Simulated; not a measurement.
# BaHCl: what the fields show

```
Ba H Cl
1.0
     4.28701    0.00000    0.00000
     0.00000    4.28701    0.00000
     0.00000    0.00000    6.95697
Ba H Cl
2 2 2
Direct
  0.00000 0.50000 0.20954
  0.50000 0.00000 0.79046
  0.00000 0.00000 0.00000
  0.50000 0.50000 0.00000
  0.00000 0.50000 0.65826
  0.50000 0.00000 0.34174
```

Space group P4/nmm.

Level of theory: DFT LDA, scalar-relativistic, plane waves, PAW.

In a PAW calculation such maps are meaningful between the atoms, not at the nuclei.

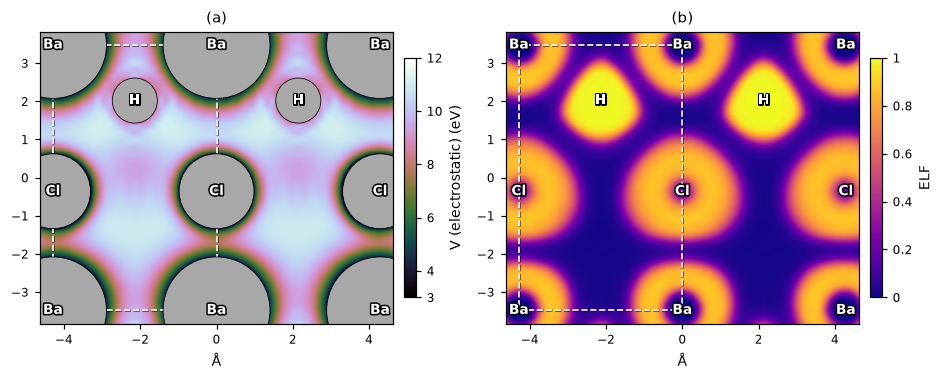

Figure 1. (a) electrostatic potential (local pseudopotential plus Hartree) felt by an electron; (b) electron localisation function on the (100) plane of the conventional cell. Grey discs cover the atomic cores in the potential map.

Question: Describe what can be read from this map.

Answer:
- Atoms in the plane: Ba, H and Cl.
- Ba–H (2.59 Å): the ELF climbs to about 1 towards the hydrogen.
- Ba–Cl (3.12 Å): the ELF is about 0.10 at the midpoint (a largely ionic contact).
- The features right at Ba lie inside the PAW spheres, where the map follows smoothed inner orbitals and isn't to be read closely.
- Outside the cores the potential energy rises away from the atoms and is highest about 1.2 Å from the nearest atoms; its zero is arbitrary.

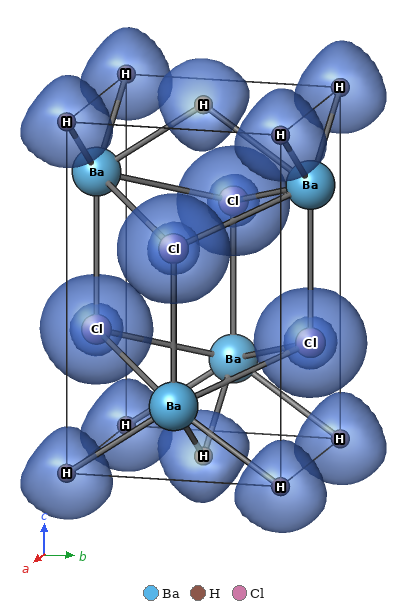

Figure 2. Isosurface of the ELF at 0.8 (blue), seen slightly off an axis. Core shells and regions of very low density are left out. Sticks mark near contacts.

Question: Identify the bonds, lone pairs and shells in this picture.

Answer: The ELF exceeds this value in two regions around hydrogen nuclei and two regions wrapped around Cl (the valence shell of each), counted in one cell of 6 atoms. Regions shared between cells count once.

Question: How much charge does the calculation move between the atoms?

Answer: Electrons move from Ba towards H and Cl. Bader charges: Ba +1.41, H −0.63 and Cl −0.78 e.

Question: Metal or insulator at this level of theory?

Answer: It is gapped, with a Kohn–Sham gap of 2.7 eV on the k-point mesh (the band edges may lie off the mesh, which would make the gap smaller).

Timing: the LDA single point behind this (6 atoms in its input) took 59 s of wall time on one thread of Arm Neoverse V1, with a peak memory of 0.52 GiB. Command: `dft run input.yaml --threads 1 --pin off --max-ram 2560MiB --backend cpu --events-out ev --progress --plain --runs-dir out`. The host was shared, so the time is rough. The program was a development build.
